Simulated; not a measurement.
Consider LuTe16Pb15 (cell with a defect).

Input file:

```
crystal:
  lattice:
    - [6.5695570162, 6.5695570162, -6.5695570162]
    - [-6.5695570162, -6.5695570162, -6.5695570162]
    - [-6.5695570162, 6.5695570162, 6.5695570162]
  atoms:
    - { symbol: Te, position: [0.25, 0.5, 0.25], spin: 0.143 }
    - { symbol: Te, position: [0.5, 0.25, 0.25], spin: 0.143 }
    - { symbol: Te, position: [0.75, 0.0, 0.25] }
    - { symbol: Te, position: [0.75, 0.5, 0.75] }
    - { symbol: Te, position: [0.0, 0.5, 0.5] }
    - { symbol: Te, position: [0.25, 0.25, 0.5] }
    - { symbol: Te, position: [0.5, 0.0, 0.5] }
    - { symbol: Te, position: [0.75, 0.75, 0.5] }
    - { symbol: Te, position: [1.0, 0.75, 0.25] }
    - { symbol: Te, position: [0.5, 0.5, 0.0], spin: 0.143 }
    - { symbol: Te, position: [0.75, 0.25, 0.0] }
    - { symbol: Te, position: [0.0, 0.25, 0.75], spin: 0.143 }
    - { symbol: Te, position: [0.25, 1.0, 0.75], spin: 0.143 }
    - { symbol: Te, position: [0.5, 0.75, 0.75] }
    - { symbol: Te, position: [0.0, 0.0, 0.0], spin: 0.143 }
    - { symbol: Te, position: [0.25, 0.75, 0.0] }
    - { symbol: Lu, position: [0.25, 0.25, 0.0], spin: 0.143 }
    - { symbol: Pb, position: [0.5, 0.0, 0.0] }
    - { symbol: Pb, position: [0.75, 0.75, 0.0] }
    - { symbol: Pb, position: [0.75, 0.25, 0.5] }
    - { symbol: Pb, position: [0.0, 0.25, 0.25] }
    - { symbol: Pb, position: [0.25, 0.0, 0.25] }
    - { symbol: Pb, position: [0.5, 0.75, 0.25] }
    - { symbol: Pb, position: [0.75, 0.5, 0.25] }
    - { symbol: Pb, position: [0.0, 0.5, 0.0] }
    - { symbol: Pb, position: [0.5, 0.25, 0.75] }
    - { symbol: Pb, position: [0.75, 0.0, 0.75] }
    - { symbol: Pb, position: [0.0, 0.0, 0.5] }
    - { symbol: Pb, position: [0.25, 0.75, 0.5] }
    - { symbol: Pb, position: [0.5, 0.5, 0.5] }
    - { symbol: Pb, position: [0.0, 0.75, 0.75] }
    - { symbol: Pb, position: [0.25, 0.5, 0.75] }
  host:
    lattice:
      - [0.0, 3.2847785081, 3.2847785081]
      - [3.2847785081, 0.0, 3.2847785081]
      - [3.2847785081, 3.2847785081, 0.0]
    atoms:
      - { symbol: Te, position: [0.0, 0.0, 0.0] }
      - { symbol: Pb, position: [0.5, 0.5, 0.5] }
basis:
  ecutwfc: 420
  xc_grid: 2
kpoints:
  mp_grid: { grid: [2, 2, 2], shift: [0.5, 0.5, 0.5] }
hamiltonian:
  xc: pbe
scf:
  occupations: { method: gaussian, width: 0.02 }
  lower_state_search: "off"
output:
  forces: true
  stress: false
  eigenvalues: true
  populations: true
  charged_corrections: { defect_position: [0.25, 0.25, 0.0] }
  write_density: true
  write_potential: true
  elf: true
  volumetric_format: npy
magnetization:
  spin_polarized: true
relax:
  adjacent_minimum: "off"
  f_tol: 0.03
  max_steps: 40
```

Run with:

```sh
dft run input.yaml --threads 8 --pin off --max-ram 16384MiB --backend cpu --events-out ev --progress --plain --runs-dir out
```

The fields are those of the run's last geometry, not of the input's.

The SCF solution may not be the lowest one; the program warned that a starting moment wasn't kept; spin-polarised, but the moments vanished.

Level of theory: DFT PBE, scalar-relativistic, plane waves, PAW.

What can the converged valence pseudo-density and electron localisation function tell about the bonding?

Answer. Lu–Te (3.13 Å): ρ at the midpoint is about 0.24 e/Å³; the ELF peaks at about 0.75 in the valence shell of Te, 1.3 Å from its nucleus, and is about 0.55 at the midpoint.
Te–Pb (3.28 Å): ρ is about 0.18 e/Å³ halfway; the ELF peaks at about 0.65 in the valence shell of Te, 1.3 Å from its nucleus, and drops to about 0.25 between the two atoms.
Te–Pb (3.44 Å): the density is about 0.14 e/Å³ at the midpoint; the ELF peaks at about 0.70 in the valence shell of Te, 1.3 Å from its nucleus, and drops to about 0.20 between the two atoms.

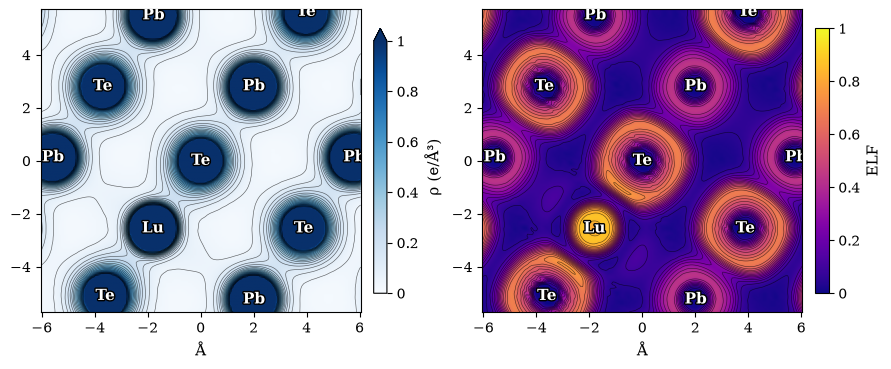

Computed valence pseudo-density and electron localisation function on the (100) plane of the calculation cell, in this order. 

Core electrons are frozen (PAW), and the valence fields are smoothed inside the atomic spheres.

Cost: the PBE relaxation behind this (32 atoms in its input) needed 4.2 min of wall time on 8 threads of Arm Neoverse V1, with a peak memory of 5.3 GiB. The machine was shared, so the time is rough. The program was a development build.
